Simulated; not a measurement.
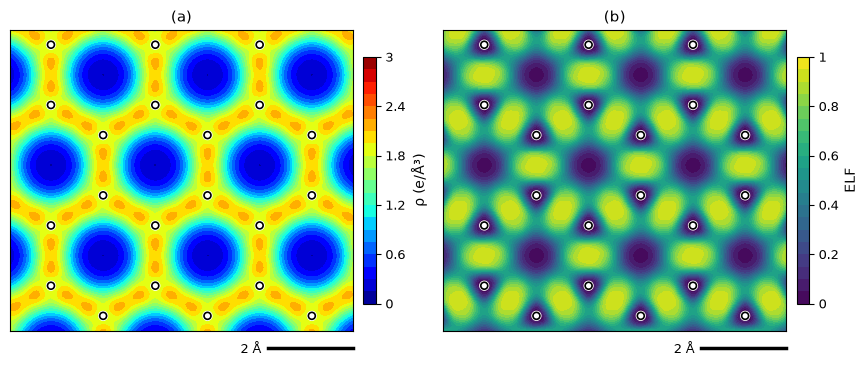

Figure. C. (a) valence charge density (pseudo); (b) ELF on the (001) plane of the conventional cell. Circles mark the nuclei in the plane (C).

Space group R-3m (the run itself found C2/m); a cell that goes back to a database of computed crystals (as listed there, or changed since), not necessarily the ambient phase.

The calculation used DFT r2SCAN, scalar-relativistic, plane waves, PAW.

The density is the valence pseudo-density of a PAW calculation; it isn't the true density close to the nuclei.

The calculation's input:

```
crystal:
  lattice:
    - [-2.1268362731, 1.2279462884, 0.0110113261]
    - [-2.1268362731, -1.2279462884, 0.0110113261]
    - [-2.7727702027, 0.0, 10.6198672264]
  atoms:
    - { symbol: C, position: [-0.3889014966, -0.3889014966, 0.8333543263] }
    - { symbol: C, position: [0.3888762812, 0.3888762812, 0.1666876596] }
    - { symbol: C, position: [0.4999873923, 0.4999873923, 0.500020993] }
    - { symbol: C, position: [0.055545941, 0.055545941, 0.166679007] }
    - { symbol: C, position: [0.1666570521, 0.1666570521, 0.5000123404] }
    - { symbol: C, position: [0.2777681632, 0.2777681632, 0.8333456737] }
basis:
  ecutwfc: 500
kpoints:
  mp_grid: { grid: [12, 12, 3] }
hamiltonian:
  xc: r2scan
scf:
  occupations: { method: gaussian, width: 0.05 }
output:
  forces: true
  stress: true
  eigenvalues: true
  write_density: true
  write_potential: true
  elf: true
  volumetric_format: npy
```

Command:

```sh
dft run input.yaml --threads 2 --pin off --max-ram 5120MiB --backend cpu --events-out ev --progress --plain --runs-dir out
```

Below, planes, directions and counts refer to the conventional cell (a = 2.46 Å, b = 2.46 Å, c = 31.82 Å, α = 90.00°, β = 89.96°, γ = 120.00°).

Q: Interpret the plot.

A:
- The section cuts through C sites.
- C–C (1.42 Å): ρ at the midpoint is about 2.1 e/Å³; the ELF peaks at about 0.95 between the atoms.
- Between the atoms the lowest density in this plane is 0.15 e/Å³.

Run time: the r2SCAN single point behind this (6 atoms in its input) needed 12 s of wall time on 2 threads of Arm Neoverse V1, with a peak memory of 0.49 GiB. The host was shared with other jobs. The program was a development build.
